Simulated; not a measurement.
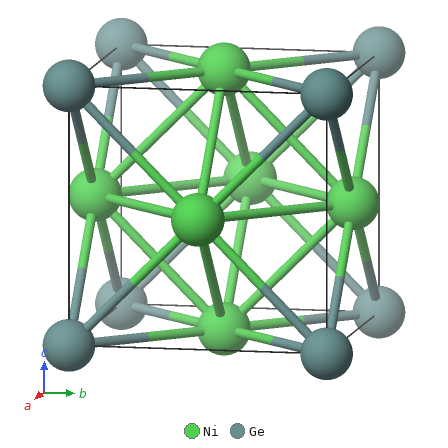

System: Ni₃Ge, space group Pm-3m (No. 221). The picture shows the cell.

Structure:
```yaml
crystal:
  lattice:
    - [3.52491, 0.00000, 0.00000]
    - [0.00000, 3.52491, 0.00000]
    - [0.00000, 0.00000, 3.52491]
  atoms:
    - { symbol: Ni, position: [0.50000, 0.00000, 0.50000] }
    - { symbol: Ni, position: [0.00000, 0.50000, 0.50000] }
    - { symbol: Ni, position: [0.50000, 0.50000, 0.00000] }
    - { symbol: Ge, position: [0.00000, 0.00000, 0.00000] }
```

Calculation: one atom of a crystal moved over a plane, all else fixed, by plane-wave density functional theory with PAW datasets, free energies less that of the undisturbed cell. Level: PBEsol, no spin polarisation.

- wave cutoff: 420 eV
- k mesh: 14×14×14
- occupations: Gaussian
- smearing width: 0.15 eV
- k shift: (0, 0, 0) (mesh steps)
- start: relaxed
- moved atom: 1
- direction 1: (0.7071, 0.7071, 0) (Cartesian unit vector)
- direction 2: (0, 0, 1) (Cartesian unit vector)

What does the calculation give for the map of the energy change over displacement d2 and displacement d1? The grid: displacement d2 −0.3, −0.15, 0, 0.15, 0.3 Å; displacement d1 −0.3, −0.15, 0, 0.15, 0.3 Å.

At the origin the energy is lower than all eight neighbouring grid points, so a minimum lies at or close to the given structure. The energy change is least, 0.0000 eV/cell, at displacement d2 of 0 Å and displacement d1 of 0 Å, and largest, 0.9789 eV/cell, at displacement d2 of −0.3 Å and displacement d1 of −0.3 Å (and at equivalent points).

Energy change (eV/cell); rows displacement d1 (Å), columns displacement d2 (Å):
|  | −0.3 | −0.15 | 0 | 0.15 | 0.3 |
| --- | --- | --- | --- | --- | --- |
| −0.3 | 0.9789 | 0.5958 | 0.4727 | 0.5958 | 0.9789 |
| −0.15 | 0.5536 | 0.2202 | 0.1122 | 0.2202 | 0.5536 |
| 0 | 0.4178 | 0.1023 | 0.0000 | 0.1023 | 0.4178 |
| 0.15 | 0.5536 | 0.2202 | 0.1122 | 0.2202 | 0.5536 |
| 0.3 | 0.9789 | 0.5958 | 0.4727 | 0.5958 | 0.9789 |

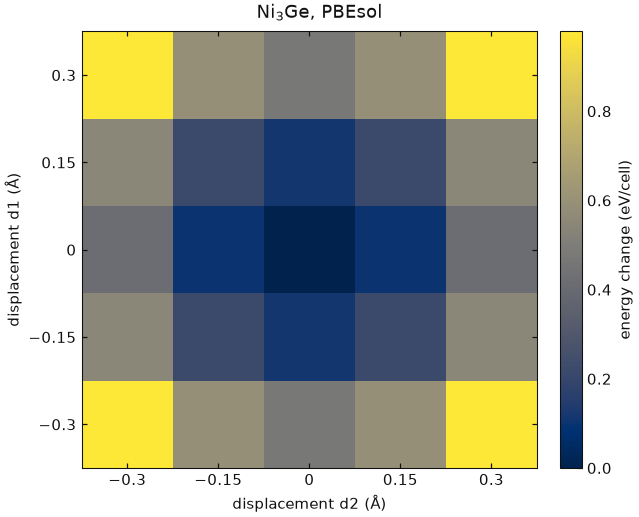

Keep in mind: no spin polarisation, a magnetic state may lie lower.

Timing: 9 of the runs behind this (PBEsol single point; inputs of 4 atoms) took 12 to 42 s of wall time each (median 25 s), on 1 to 2 threads of AMD EPYC 9R45 (Zen 5) or virtual AMD Turin (Zen 5). Launch command of the longest: `dft run input.yaml --threads 2 --pin off --max-ram 5120MiB --backend cpu --events-out ev --progress --plain --runs-dir out`. The hosts were shared, so the times are rough. The program was a development build.
